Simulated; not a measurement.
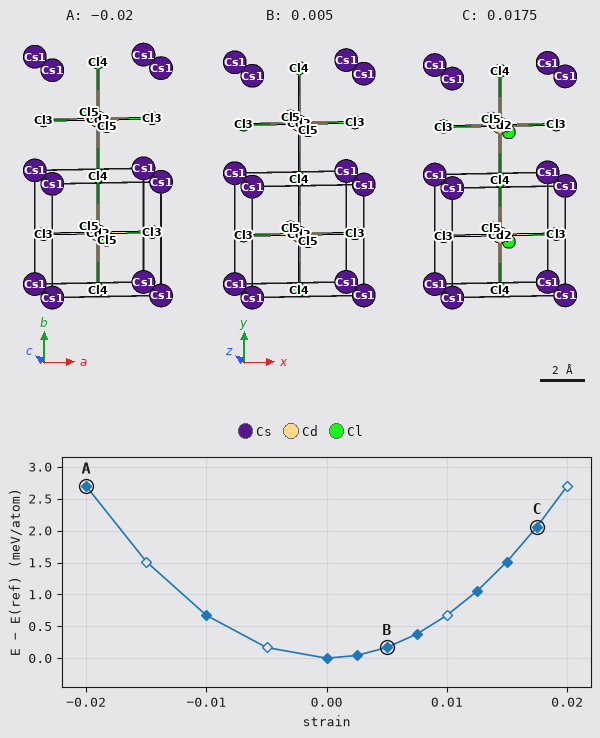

Energy scan for solid CsCdCl3 (Pm-3m), in which the cell is strained along x and oppositely along y, with the atoms kept at their fractional coordinates. x, y and z are the Cartesian axes of the input. The lettered frames are marked on the plot. Hollow markers are points alike by symmetry, not computed again. Style: ball-and-stick. Shown: the cell of the calculation, repeated 1 × 2 × 1 with one cell outlined, along the c axis, with a slight tilt.

Level of theory: DFT LDA, scalar-relativistic, plane waves, PAW. Settings: plane-wave cutoff 420 eV; k-point mesh 6 × 6 × 6; occupations gaussian; smearing width 0.05 eV; no spin polarisation. Energies (free energies at the smearing named) are counted from the cell as listed in its source, which wasn't relaxed.

Question: What does the scan show?

Answer: Of the computed points the lowest is at the strain 0.00, 0.00 meV/atom. At the ends of the scan the energy is 2.70 meV/atom (−0.02) and 2.70 meV/atom (0.02). The unrelaxed reference is under a pressure of −1.9 GPa. The distortion takes the space group from Pm-3m to Pmmm. At the strain −0.02 the cell of the drawing goes a 5.200 → 5.096 Å, b 5.200 → 5.304 Å.

Cost: 8 of the runs behind this (LDA single point; inputs of 5 atoms) took 5.4 to 19 s of wall time each (median 13 s), on one thread of Arm Neoverse V1 or Arm Neoverse V2. Launch command: `dft run input.yaml --threads 1 --pin off --max-ram 2560MiB --backend cpu --events-out ev --progress --plain --runs-dir out`. The hosts were shared, and the program was a development build.
